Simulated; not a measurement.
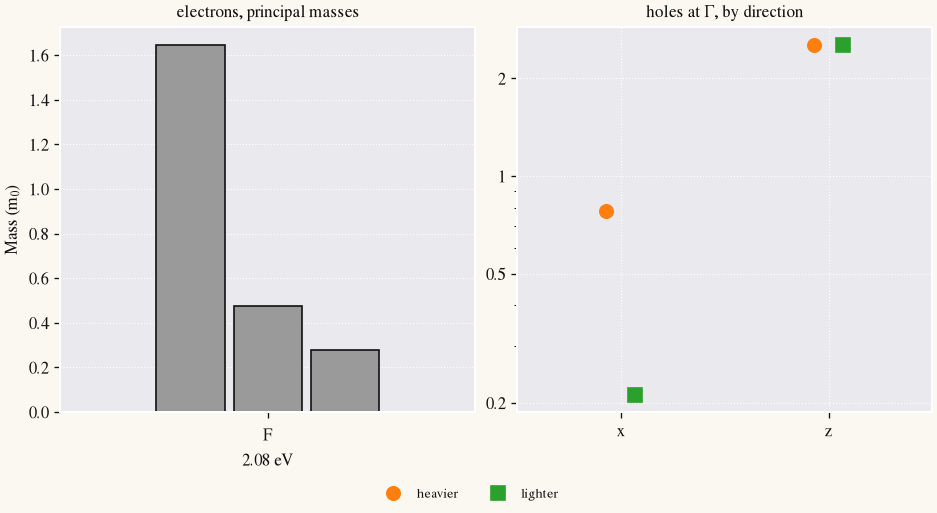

Effective masses at the band extrema of RbLuS2, space group R-3m, 4 atoms in the primitive cell, in a cell relaxed beforehand (a = 3.935 Å, c = 22.618 Å (hexagonal axes)), in units of the free-electron mass, from finite differences of the levels. Left, the three principal masses of each conduction valley, with its energy above the valence top; right, the masses of the bands that meet at the valence top.

PBEsol, all-electron LAPW, no spin polarisation, no spin-orbit coupling, 6×6×6 k mesh.

What are the masses of the lowest valley?

It lies at F, 2.08 eV above the valence top, with principal masses 1.64, 0.474 and 0.28. Its 3 equivalent valleys give a density-of-states mass N^(2/3) (m1 m2 m3)^(1/3) = 1.25.

How do the hole masses depend on direction?

Along x (in the plane) 0.781 and 0.212; along z (along c) 2.54 and 2.54.

Not shown: a further valence band at Γ, 0.289 eV under the top.

Spin-orbit coupling is left out, which matters for Lu. LDA, GGA and most meta-GGA functionals understate gaps. Semilocal functionals put the filled 4f levels of Lu too high. Without spin-orbit coupling the bands that meet at the top aren't the heavy and light holes of experiment. An understated gap makes light masses too light.

The run behind this (4 atoms in its input) took 17 s on one thread of Intel Xeon 6975P-C (Granite Rapids), with a peak memory of 0.5 GiB. Launch command: `dft run input.yaml --threads 1 --pin off --max-ram 3072MiB --backend cpu --events-out ev --progress --plain --runs-dir out`. The host was shared, so the time is rough. The program was a development build.
